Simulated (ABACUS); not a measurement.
## Energy of N along an even scaling of the cell

System: N (P2₁3, 8 atoms in the cell).
Method: Kohn-Sham DFT of a periodic cell, PBE, PseudoDojo NC SR 0.4.1 PBE standard, no spin polarisation (ABACUS 3.10.1).

The 7 runs differ only in the geometry, by an even scaling of the cell at fixed fractional positions. The structure derives from a Materials Project entry.

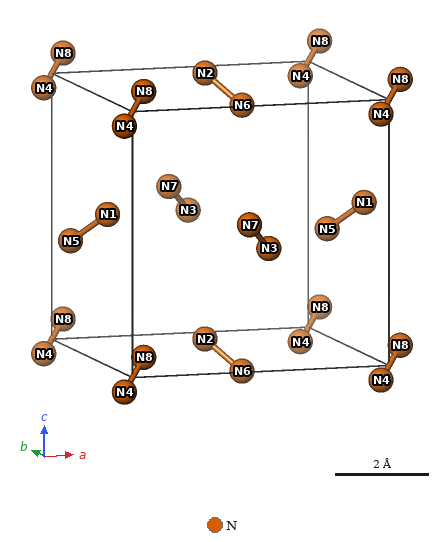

Figure 1. The structure of run 4 (ball-and-stick view of the cell of the calculation, seen slightly off an axis; atoms are numbered from 1 in the order of the input).

### Input of run 4
```
INPUT_PARAMETERS
suffix              N
calculation         scf
basis_type          pw
pseudo_dir          ./
symmetry            1
dft_functional      pbe
ecutwfc             84
pseudo_rcut         10
nspin               1
nbands              24
ks_solver           dav
smearing_method     fd
smearing_sigma      0.00367493
scf_thr             1e-08
scf_nmax            100
mixing_type         broyden
mixing_beta         0.7
cal_force           1
cal_stress          1
kpar                4
```

### File STRU of run 4
```
ATOMIC_SPECIES
N 14.0070 N.upf

LATTICE_CONSTANT
1.8897261246

LATTICE_VECTORS
5.8151017200 0.0000000000 0.0000000000
0.0000000000 5.8151017200 0.0000000000
0.0000000000 0.0000000000 5.8151017200

ATOMIC_POSITIONS
Direct

N
0.0
8
0.0458611400 0.4541388600 0.5458611400 1 1 1
0.4541388600 0.5458611400 0.0458611400 1 1 1
0.5458611400 0.0458611400 0.4541388600 1 1 1
0.9541388600 0.9541388600 0.9541388600 1 1 1
0.9360985600 0.5639014400 0.4360985600 1 1 1
0.5639014400 0.4360985600 0.9360985600 1 1 1
0.4360985600 0.9360985600 0.5639014400 1 1 1
0.0639014400 0.0639014400 0.0639014400 1 1 1
```

### File KPT of run 4
```
K_POINTS
0
Gamma
5 5 5 0 0 0
```

Command:
```bash
OMP_NUM_THREADS=1 mpirun -np 4 abacus > log
```

Run 5 differs from it as follows:
```diff
-5.8151017200 0.0000000000 0.0000000000
-0.0000000000 5.8151017200 0.0000000000
-0.0000000000 0.0000000000 5.8151017200
+5.8536134498 0.0000000000 0.0000000000
+0.0000000000 5.8536134498 0.0000000000
+0.0000000000 0.0000000000 5.8536134498
```

### Results, with one run withheld

```csv
run,volume per atom (Å³),"free energy per atom, from the lowest run given (meV)",pressure (GPa),gap on the mesh (eV)
1,23.105,17.01,4.11,7.64
2,23.597,6.86,2.53,7.58
3,24.088,1.33,1.09,7.52
4,24.580,0.00,−0.21,7.46
5,25.072,?,?,?
6,25.563,8.49,−2.49,7.34
7,26.055,17.65,−3.48,7.28
```

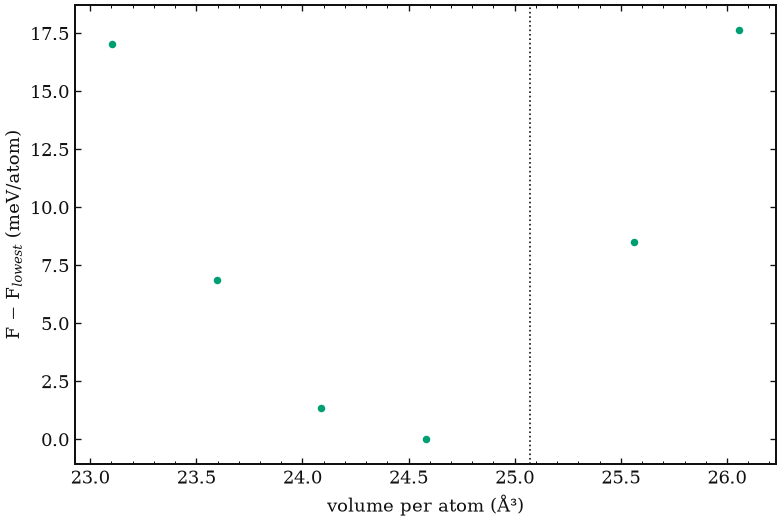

Figure 2. Free energy per atom of the runs given; the dotted line marks run 5.

Fit the runs given and predict run 5.

A cubic polynomial in V^(−2/3) (the Birch–Murnaghan form), fitted to the 6 runs given, misses them by at most 0.01 meV per atom. With x = V^(−2/3) − 0.11867 Å⁻², it reads F = −0.040811 + 177.68 x + 7.7162e+05 x² − 1.058e+06 x³ (meV per atom). At run 5 it gives 2.51 meV per atom, and the run itself gives 2.50. The slope of the fit gives a pressure −dF/dV of −1.40 GPa there, and the run prints −1.40 GPa. The fit has its minimum at 24.497 Å³ per atom, where V d²F/dV² gives 63.1 GPa. Cell shape and fractional positions are held, so this is the stiffness under even scaling; the relaxed bulk modulus wasn't computed and can be far lower in a crystal of layers, chains or molecules like this one. The gap on the mesh goes, without turning, from 7.64 eV in run 1 to 7.28 eV in run 7; run 5 has 7.40 eV. These are gaps of this functional on this mesh, which can miss the band edges; they aren't the measured gap.

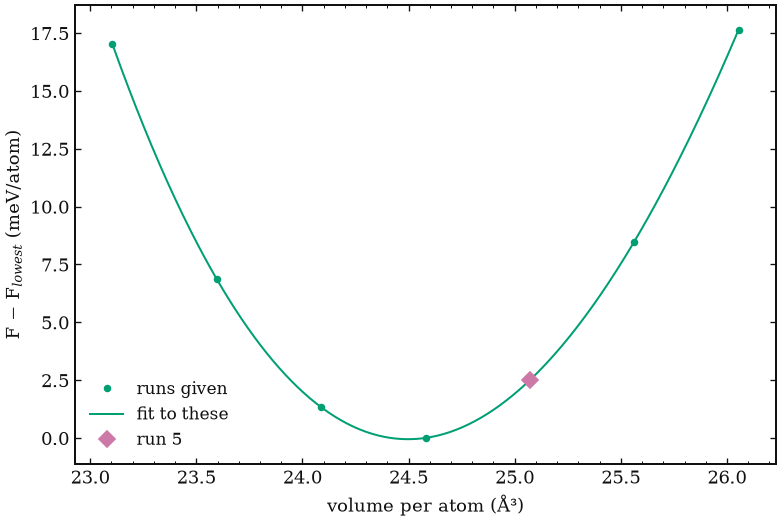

Figure 3. The fit and the withheld run.

### Some lines of the output (run 5)
```
[...]
                             Volume (A^3) = 200.573
 E_Fermi        -0.4437186316        -6.0371016980
 E_Fermi        -0.3190099869        -4.3403535408
 E_Fermi        -0.3313388905        -4.5080968799
 E_Fermi        -0.3301791204        -4.4923173975
 E_Fermi        -0.3300489301        -4.4905460679
 E_Fermi        -0.3298302281        -4.4875704751
 E_Fermi        -0.3298251893        -4.4875019181
 E_KS(sigma->0) -165.9752550704      -2258.2091959603
 E_Fermi        -0.3298358346        -4.4876467550
 final etot is -2258.209196 eV
 EFERMI = -4.487646755 eV
 TOTAL-PRESSURE: -14.039982 KBAR
 !FINAL_ETOT_IS -2258.2091959602857969 eV
```

Time and hardware: 7 timed runs behind this (PBE equation of state; inputs of 8 atoms) took 15 to 28 s of wall time each (median 21 s), on 4 MPI ranks of Intel Xeon Platinum 8488C (Sapphire Rapids). The hosts were shared, so the times are rough.
